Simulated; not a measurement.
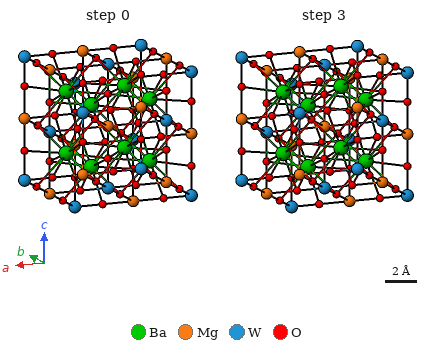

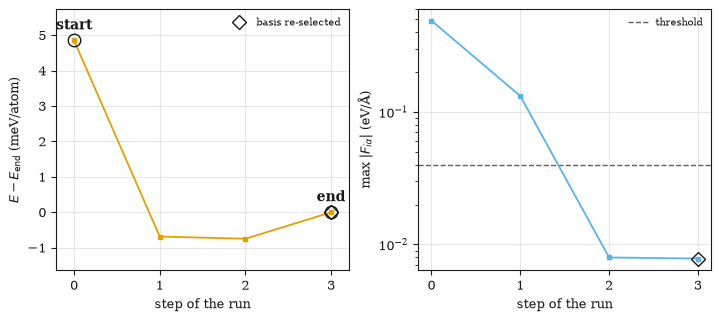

First and last geometry of a relaxation of a crystal of Ba2MgWO6 (set up in Fm-3m) (coarse preliminary run), with the history of the run. The picture is a ball-and-stick view of the conventional cell (4 times the calculation's cell), seen from a free direction. Lengths and directions refer to the drawn axes.

The calculation used an electronic-structure code, DFT PBE, scalar-relativistic, plane waves, PAW. Settings: plane-wave cutoff 420 eV; k-point mesh 4 × 4 × 4; occupations gaussian; smearing width 0.1 eV; no spin polarisation; cell and atoms relaxed; force threshold 0.04 eV/Å; at most 70 steps.

### What do the curves and the structures tell?

It converged. The largest moves relative to the cell, 0.006 Å, are those of O atoms. Ba and W and Mg stay in place. The volume changes by −2.1 %, with a = b = c 8.236 → 8.178 Å (−0.7 %). Some distances before and after: Ba–W 3.566 → 3.541 Å, Ba–Mg 3.566 → 3.541 Å, Ba–O 2.913 → 2.893 Å, O–W 1.966 → 1.946 Å. The space group stays Fm-3m (No. 225). The energy falls by 4.9 meV per atom in 2 accepted moves (3 points after the start). The largest force component goes from 0.49 to 0.0078 eV/Å. The pressure goes from −3.89 to −0.15 GPa. At 1 point the geometry stayed and the basis and grid were re-selected for the new cell (energy shift of 0.7 meV per atom at most each time). Cost: 13 s on 1 thread of Intel(R) Xeon(R) Platinum 8559C (Emerald Rapids) (shared host), peak memory 0.58 GiB.
